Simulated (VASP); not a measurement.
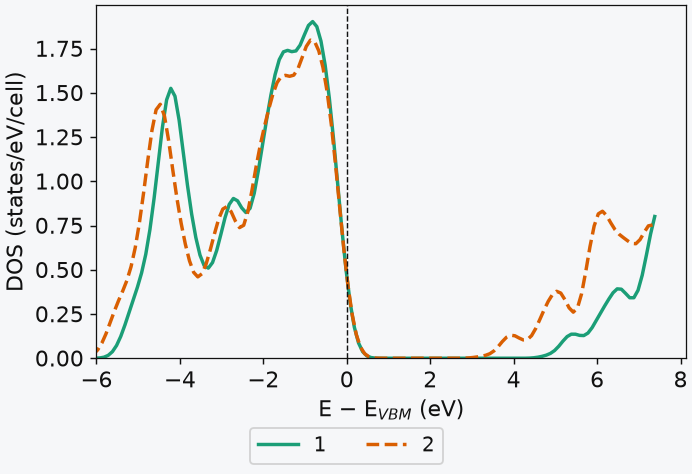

Total densities of states of zincblende AlN, space group F-43m (No. 216), 2 atoms in the primitive cell (cubic a = 4.377 Å), by two methods on the same cell. The DOS curves are built from the levels of the k mesh with Gaussians 0.55 eV wide, which also blur the band edges; ripples of that width can come from the mesh. Each is counted from its own valence-band top.

**Which curve is which? The methods: TB-mBJ, PBE.**

1 is TB-mBJ; 2 is PBE. TB-mBJ gives a gap of 4.81 eV and PBE gives a gap of 3.31 eV.

Settings. TB-mBJ: VASP PAW PBE potentials, release 64 (Al, N), no spin polarisation, no spin-orbit coupling, 10×10×10 k mesh, 520 eV cutoff, Gaussian smearing of 0.03 eV (VASP 6.6.1). PBE: VASP PAW PBE potentials, release 64 (Al, N), no spin polarisation, no spin-orbit coupling, 10×10×10 k mesh, 520 eV cutoff, Gaussian smearing of 0.03 eV (VASP).

Gaps are the smallest over all k points computed. The usual form of AlN is wurtzite. The cell was derived from a database entry in an earlier step, so it needn't be the measured one. LDA, GGA and most meta-GGA functionals understate gaps. TB-mBJ: the PAW data sets were made with another functional. TB-mBJ: this is a model potential built to give gaps, with no total energy.

Wall-clock times with 2 atoms in the input: PBE band structure, 13 s; TB-mBJ band structure, 40 s. They ran on one MPI rank of Intel Xeon Platinum 8488C (Sapphire Rapids). Launch command: `mpirun -np 1 vasp_std > vasp.out`. The times give a sense of scale, and aren't a controlled comparison. The hosts were shared with other jobs, which can slow a run.
